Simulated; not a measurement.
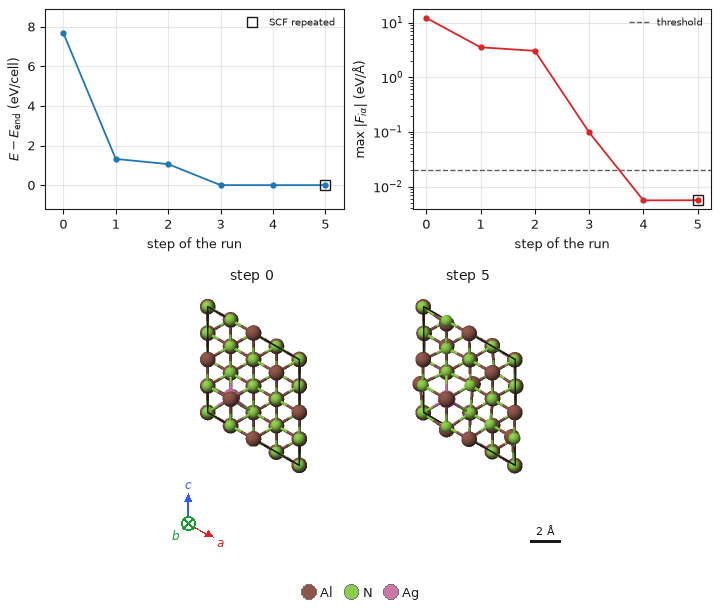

First and last geometry of a relaxation of a defect cell of composition Al16AgN16 (cell charge +1), with the history of the run. A ball-and-stick model of the cell of the calculation (origin shifted), seen along the b axis.

Case: Ag interstitial, charge +1, atoms relaxed.

Level of theory: DFT PBE, scalar-relativistic, plane waves, PAW.

Input
```yaml
crystal:
  lattice:
    - [-4.4031742015, -4.4031742015, 4.4031742015]
    - [4.4031742015, -4.4031742015, -4.4031742015]
    - [4.4031742015, 4.4031742015, 4.4031742015]
  atoms:
    - { symbol: Al, position: [0.25, 0.0, 0.75] }
    - { symbol: Al, position: [0.0, 0.0, 0.0] }
    - { symbol: Al, position: [0.5, 0.75, 0.75] }
    - { symbol: Al, position: [0.25, 0.75, 0.0] }
    - { symbol: Al, position: [0.0, 0.75, 0.25] }
    - { symbol: Al, position: [0.75, 0.0, 0.25] }
    - { symbol: Al, position: [0.5, 0.0, 0.5] }
    - { symbol: Al, position: [0.0, 0.25, 0.75] }
    - { symbol: Al, position: [0.75, 0.5, 0.75] }
    - { symbol: Al, position: [0.5, 0.5, 0.0] }
    - { symbol: Al, position: [0.25, 0.5, 0.25] }
    - { symbol: Al, position: [0.0, 0.5, 0.5] }
    - { symbol: Al, position: [0.75, 0.75, 0.5] }
    - { symbol: Al, position: [0.75, 0.25, 0.0] }
    - { symbol: Al, position: [0.5, 0.25, 0.25] }
    - { symbol: Al, position: [0.25, 0.25, 0.5] }
    - { symbol: "N", position: [0.25, 0.75, 0.75] }
    - { symbol: "N", position: [0.0, 0.75, 0.0] }
    - { symbol: "N", position: [0.5, 0.5, 0.75] }
    - { symbol: "N", position: [0.25, 0.5, 0.0] }
    - { symbol: "N", position: [0.0, 0.5, 0.25] }
    - { symbol: "N", position: [0.75, 0.75, 0.25] }
    - { symbol: "N", position: [0.5, 0.75, 0.5] }
    - { symbol: "N", position: [0.0, 0.0, 0.75] }
    - { symbol: "N", position: [0.75, 0.25, 0.75] }
    - { symbol: "N", position: [0.5, 0.25, 0.0] }
    - { symbol: "N", position: [0.25, 0.25, 0.25] }
    - { symbol: "N", position: [0.0, 0.25, 0.5] }
    - { symbol: "N", position: [0.75, 0.5, 0.5] }
    - { symbol: "N", position: [0.75, 0.0, 0.0] }
    - { symbol: "N", position: [0.5, 0.0, 0.25] }
    - { symbol: "N", position: [0.25, 0.0, 0.5] }
    - { symbol: Ag, position: [0.006868322, 0.0286124734, 0.2704181911] }
total_charge: 1
basis:
  ecutwfc: 420
  xc_grid: 2
kpoints:
  mp_grid: { grid: [2, 2, 2], shift: [0.5, 0.5, 0.5] }
hamiltonian:
  xc: pbe
scf:
  occupations: { method: gaussian, width: 0.02 }
output:
  forces: true
  stress: false
  eigenvalues: true
  write_density: true
  write_potential: true
  elf: true
  volumetric_format: npy
relax:
  adjacent_minimum: "off"
  f_tol: 0.02
  max_steps: 60
```

Command:
```bash
dft run input.yaml --threads 4 --pin off --max-ram 10240MiB --backend cpu --events-out ev --progress --plain --runs-dir out
```

Question: What do the curves and the structures tell?

Answer: It converged. The energy falls by 7.678 eV per cell of the calculation in 4 accepted moves (5 points after the start). The largest force component goes from 12 to 0.0056 eV/Å. 1 step only repeated the SCF at the same geometry. The largest moves, 0.29 Å, are those of Al6 and Al16. Al16 goes along [1 1 1]. By element the largest moves are Al 0.29 Å, Ag 0.19 Å, N 0.16 Å. The lattice vectors keep their values. Some distances before and after: Al16–Ag33 1.770 → 2.191 Å, Al6–Ag33 1.844 → 2.191 Å, N28–Ag33 2.017 → 2.285 Å, Al2–Ag33 1.981 → 2.191 Å. Among the angles between lasting bonds that change: Al2–N27–Al16 109.5° → 120.6°, N18–Al2–Ag33 75.8° → 65.0°, N22–Al6–Ag33 74.7° → 65.0°.

Limits of the set-up: the periodic images lie only 7.6 Å apart, so the values are limited by the cell's size; the cell is charged, on a uniform background, and energies carry no finite-size correction.

A run of the PBE relaxation behind this (33 atoms in its input) took 23 s (wall time) on 4 threads of Intel Xeon Platinum 8488C (Sapphire Rapids), with a peak memory of 1 GiB. The host was shared with other jobs. The program was a development build.
